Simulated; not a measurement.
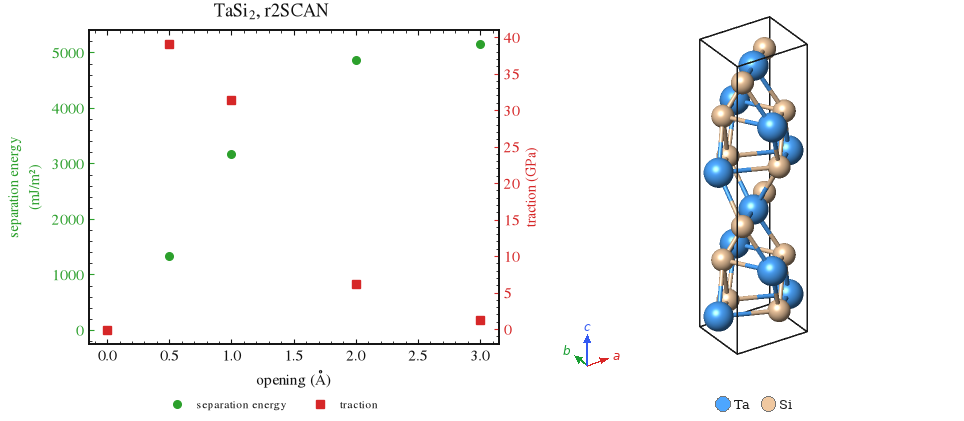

How it was computed, with an electronic-structure code: rigid opening of a crystal across a plane by lengthening cell vector c along the normal, one cut a cell, unrelaxed, by plane-wave density functional theory with PAW datasets, free energies less that of the undisturbed cell; scalar-relativistic. Level: r2SCAN, no spin polarisation.

wave cutoff 500 eV; k mesh 9×9×3; occupations Gaussian; smearing width 0.15 eV; k shift (0, 0, 0) (mesh steps); start relaxed; height of the cut 0 (fraction of cell vector c).

Starting cell:
```xyz
18
Lattice="-4.7800 0.0000 0.0000 -2.3900 -4.1396 0.0000 0.0000 0.0000 13.1095" Properties=species:S:1:pos:R:3 pbc="T T T"
Ta   -2.3900    0.0000    9.8321
Ta   -2.3900    0.0000    3.2774
Ta   -5.9750   -2.0698    1.0925
Ta   -5.9750   -2.0698    7.6472
Ta   -3.5850   -2.0698   12.0171
Ta   -3.5850   -2.0698    5.4623
Si   -2.3900   -2.8292    9.8321
Si   -2.3900   -2.8292    3.2774
Si   -3.5248   -3.4844    1.0925
Si   -3.5248   -3.4844    7.6472
Si   -1.1348   -0.6552   12.0171
Si   -1.1348   -0.6552    5.4623
Si   -4.7800   -1.3104    9.8321
Si   -4.7800   -1.3104    3.2774
Si   -3.6452   -0.6552    1.0925
Si   -3.6452   -0.6552    7.6472
Si   -6.0351   -3.4844   12.0171
Si   -6.0351   -3.4844    5.4623
```

Separation energy and traction against opening for TaSi₂, space group P6_422 (No. 181). The cell is drawn beside the plot.

The separation energy rises from 0.0 mJ/m² at opening 0.0 Å to 5148.2 mJ/m² at 3.0 Å. The traction goes from −0.13 GPa at opening 0.0 Å to 1.23 GPa at 3.0 Å, not monotonically, with a high of 39.03 GPa at 0.5 Å.

Time and hardware: 5 of the runs behind this (r2SCAN single point; inputs of 18 atoms) needed 66 s to 2.3 min of wall time each (median 1.9 min), on 2 threads of Arm Neoverse V2. Launch command: `dft run input.yaml --threads 2 --pin off --max-ram 5120MiB --backend cpu --events-out ev --progress --plain --runs-dir out`. The hosts were shared with other jobs. The program was a development build.
